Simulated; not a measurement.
The input:

```yaml
crystal:
  lattice:
    - [2.074, -5.74, 0.0]
    - [2.074, 5.74, 0.0]
    - [0.0, 0.0, 4.177]
  atoms:
    - { symbol: Sn, position: [0.12, 0.88, 0.75] }
    - { symbol: Sn, position: [0.88, 0.12, 0.25] }
    - { symbol: S, position: [0.349, 0.651, 0.75] }
    - { symbol: S, position: [0.651, 0.349, 0.25] }
hamiltonian:
  xc: lda
  pseudopotentials: { kind: paw }
kpoints:
  mp_grid: { grid: [7, 7, 7] }
  band_path:
    path:
      - [[0.0, 0.0, 0.0], [0.2826387658, 0.2826387658, 0.0], [0.0, 0.5, 0.0], [0.0, 0.5, 0.5], [0.2826387658, 0.2826387658, 0.5], [0.0, 0.0, 0.5], [0.0, 0.0, 0.0], [-0.5, 0.5, 0.0], [-0.2826387658, 0.7173612342, 0.0], [-0.2826387658, 0.7173612342, 0.5], [-0.5, 0.5, 0.5], [-0.5, 0.5, 0.0]]
      - [[0.0, 0.0, 0.5], [-0.5, 0.5, 0.5]]
    npoints: 14
scf:
  occupations: { method: fermi_dirac, width: 0.05 }
  n_extra_bands: 10
output:
  forces: true
  stress: true
  eigenvalues: true
  fatbands: true
```

System: SnS, space group Cmcm (No. 63), 4 atoms in the primitive cell.

Level of theory: LDA, built-in PAW, no spin polarisation, no spin-orbit coupling, 7×7×7 k mesh, 420 eV cutoff.

What will the band structure and density of states look like? The path is Γ–X–S–R–A–Z–Γ–Y–X1–A1–T–Y|Z–T.

A semiconductor. The gap along this path is 0.55 eV, from the valence-band top between T and Y to the conduction-band bottom at Y; the smallest direct gap, between T and Y, is only slightly larger at 0.56 eV. At X the top valence band lies only 0.06 eV lower. The top valence band spans 2.5 eV and the lowest conduction band 3.3 eV. The direct gaps are 1.25 eV at X, 1.56 eV at Z and 2.86 eV at T.

The cell was measured hot, at 905 K. Spin-orbit coupling is left out, which matters for Sn. The PAW data sets were made with another functional. LDA, GGA and most meta-GGA functionals understate gaps. The cell is at −6 GPa in this functional. Measurements of this composition are mostly on another form, of space group No. 62. In reduced coordinates of the cell that was run, X is (0.283, 0.283, 0), S is (0, 0.5, 0), R is (0, 0.5, 0.5), A is (0.283, 0.283, 0.5), Z is (0, 0, 0.5), Y is (−0.5, 0.5, 0), X1 is (−0.283, 0.717, 0), A1 is (−0.283, 0.717, 0.5) and T is (−0.5, 0.5, 0.5).

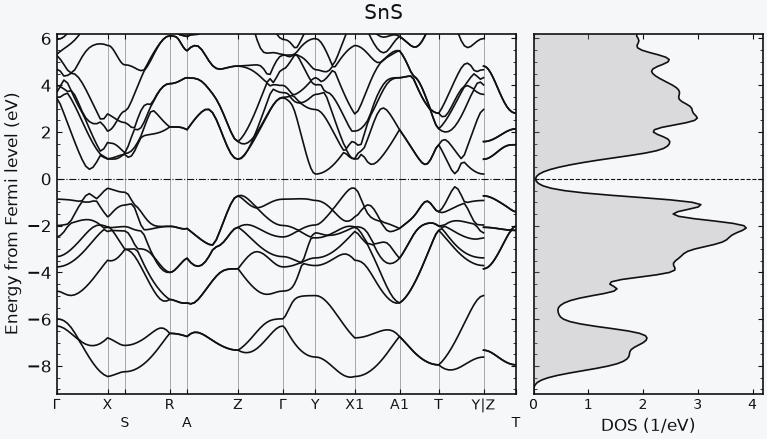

Band structure and density of states. Energies are counted from the Fermi level. The DOS curve is built from the levels of the k mesh with Gaussians 0.55 eV wide, which also blur the band edges; ripples of that width can come from the mesh.

Time and hardware: a run of the LDA band structure behind this (4 atoms in its input) took 21 s (wall time) on one thread of Intel Xeon at 2.3 GHz, with a peak memory of 0.5 GiB. Launch command: `dft run input.yaml --threads 1 --pin off --max-ram 3584MiB --backend cpu --events-out ev --progress --plain --runs-dir out`. The host was shared with other jobs. The program was a development build.
